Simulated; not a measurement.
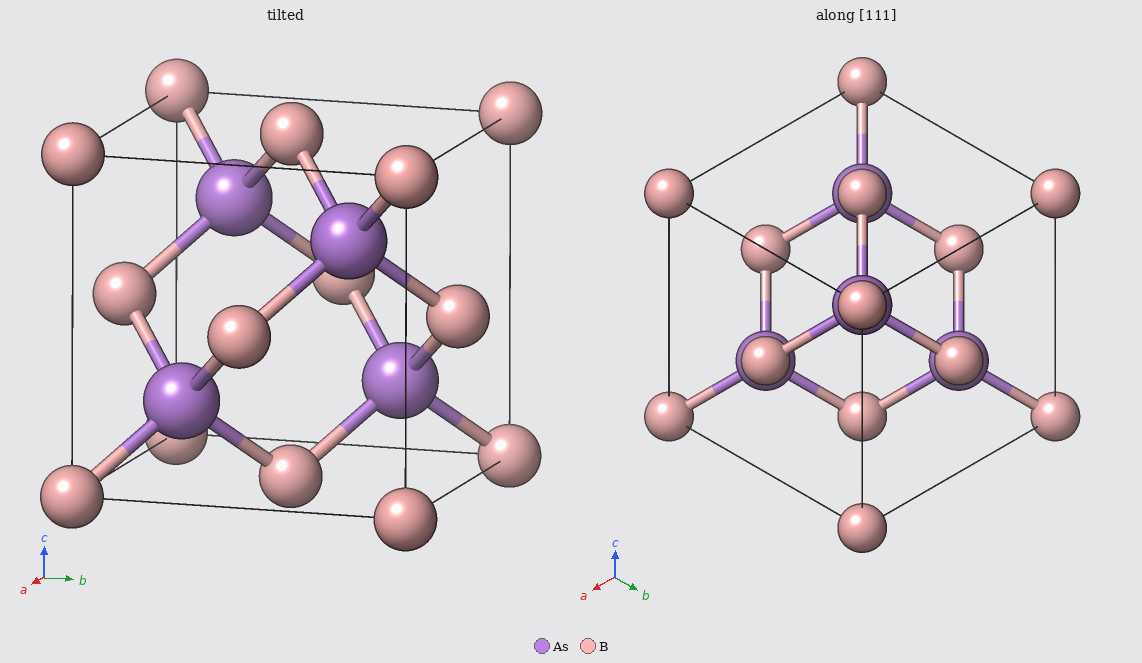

The figure gives a ball-and-stick picture of the atoms, viewed slightly off an axis and along [111]. Thin lines show the drawn cell (a repeat of the simulation cell), with boundary atoms drawn in all their periodic places. Cell: a = 4.777 Å, b = 4.777 Å, c = 4.777 Å, α = 90.57°, β = 90.57°, γ = 90.57°.

State composition, symmetry and coordination.

The structure is one of BAs. Strictly the space group is R3m (No. 160, within 0.01 Å). It is a distorted form of a face-centred cubic structure, space group F-43m (No. 216) within 0.25 Å: zinc blende (sphalerite type). It has 8 atoms to the cell (4 B, 4 As). Each As atom has four B in a tetrahedral arrangement at about 2.0 Å around it. B is coordinated by four As in a tetrahedral arrangement at about 2.0 Å. The bonds build a three-dimensional framework.

The model was built from a structure as deposited in the Crystallography Open Database. The cell was then strained or its atoms displaced on purpose. An electronic-structure calculation with the program was run on it.

Run time: the run behind this (2 atoms in its input) took 64 s of wall time on one thread of Intel Xeon Platinum 8488C (Sapphire Rapids), with a peak memory of 0.81 GiB. The host was shared with other jobs. The program was a development build.
